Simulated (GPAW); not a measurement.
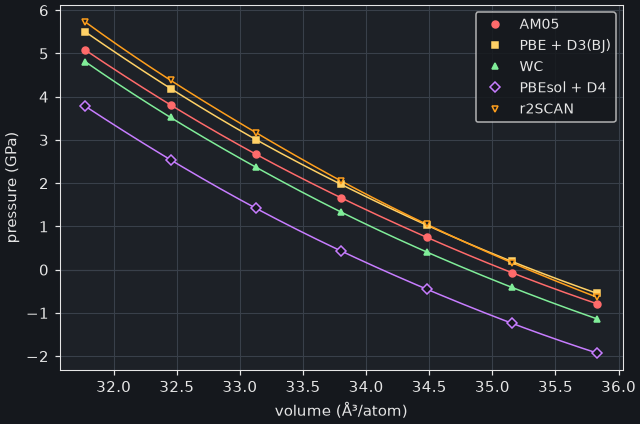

The plot gives the computed pressure against volume, with one curve for each functional, for Sn (space group Fd-3m).

Calculation (GPAW 26.7.0): PAW DFT in plane waves, on a grid or in atomic orbitals, no spin polarisation; energies at scaled volumes of the given cell, shape and fractions fixed, counted from the fit's minimum, third-order Birch-Murnaghan fit. All runs: no spin polarisation.

occupations Fermi–Dirac; smearing width 0.05 eV; wave cutoff 600 eV.

Settings that differ: AM05: k mesh 6×6×6, potentials PAW-data-sets-made-by gpaw-setup-for-the-functional; PBE + D3(BJ): k mesh 6×6×6, potentials GPAW-PAW-data-sets-(gpaw-data-1.2.1); WC: k mesh 6×6×6, potentials PAW-data-sets-made-by gpaw-setup-for-the-functional; PBEsol + D4: k mesh 6×6×6, potentials PAW-data-sets-made-by gpaw-setup-for-the-functional; r2SCAN: k mesh 7×7×7, potentials GPAW-PAW-data-sets-(gpaw-data-1.2.1).

Tabulate the plotted points.

AM05:
```json
{"volume (Å³/atom)": "31.77", "pressure (GPa)": "5.08"}
{"volume (Å³/atom)": "32.45", "pressure (GPa)": "3.81"}
{"volume (Å³/atom)": "33.13", "pressure (GPa)": "2.67"}
{"volume (Å³/atom)": "33.80", "pressure (GPa)": "1.66"}
{"volume (Å³/atom)": "34.48", "pressure (GPa)": "0.75"}
{"volume (Å³/atom)": "35.16", "pressure (GPa)": "-0.07"}
{"volume (Å³/atom)": "35.83", "pressure (GPa)": "-0.79"}
```

PBE + D3(BJ):
```json
{"volume (Å³/atom)": "31.77", "pressure (GPa)": "5.50"}
{"volume (Å³/atom)": "32.45", "pressure (GPa)": "4.19"}
{"volume (Å³/atom)": "33.13", "pressure (GPa)": "3.01"}
{"volume (Å³/atom)": "33.80", "pressure (GPa)": "1.97"}
{"volume (Å³/atom)": "34.48", "pressure (GPa)": "1.03"}
{"volume (Å³/atom)": "35.16", "pressure (GPa)": "0.19"}
{"volume (Å³/atom)": "35.83", "pressure (GPa)": "-0.55"}
```

WC:
```json
{"volume (Å³/atom)": "31.77", "pressure (GPa)": "4.81"}
{"volume (Å³/atom)": "32.45", "pressure (GPa)": "3.52"}
{"volume (Å³/atom)": "33.13", "pressure (GPa)": "2.37"}
{"volume (Å³/atom)": "33.80", "pressure (GPa)": "1.33"}
{"volume (Å³/atom)": "34.48", "pressure (GPa)": "0.41"}
{"volume (Å³/atom)": "35.16", "pressure (GPa)": "-0.41"}
{"volume (Å³/atom)": "35.83", "pressure (GPa)": "-1.14"}
```

PBEsol + D4:
```json
{"volume (Å³/atom)": "31.77", "pressure (GPa)": "3.78"}
{"volume (Å³/atom)": "32.45", "pressure (GPa)": "2.54"}
{"volume (Å³/atom)": "33.13", "pressure (GPa)": "1.42"}
{"volume (Å³/atom)": "33.80", "pressure (GPa)": "0.43"}
{"volume (Å³/atom)": "34.48", "pressure (GPa)": "-0.45"}
{"volume (Å³/atom)": "35.16", "pressure (GPa)": "-1.24"}
{"volume (Å³/atom)": "35.83", "pressure (GPa)": "-1.93"}
```

r2SCAN:
```json
{"volume (Å³/atom)": "31.77", "pressure (GPa)": "5.73"}
{"volume (Å³/atom)": "32.45", "pressure (GPa)": "4.38"}
{"volume (Å³/atom)": "33.13", "pressure (GPa)": "3.17"}
{"volume (Å³/atom)": "33.80", "pressure (GPa)": "2.05"}
{"volume (Å³/atom)": "34.48", "pressure (GPa)": "1.05"}
{"volume (Å³/atom)": "35.16", "pressure (GPa)": "0.16"}
{"volume (Å³/atom)": "35.83", "pressure (GPa)": "-0.64"}
```

Caveats: the fit and the printed pressures may not fully agree, or the minimum may lie near the end of the range (r2SCAN).

Wall times with 2 atoms in the input: PBE+D3(BJ) equation of state, 49 s; WC equation of state, 98 s; PBEsol+D4 equation of state, 99 s; AM05 equation of state, 1.7 min; r2SCAN equation of state, 7.4 min. They ran on one thread of AMD EPYC 9R45 (Zen 5) or Arm Neoverse V2. The times give a sense of scale, and aren't a controlled comparison. The hosts were shared with other jobs, which can slow a run.
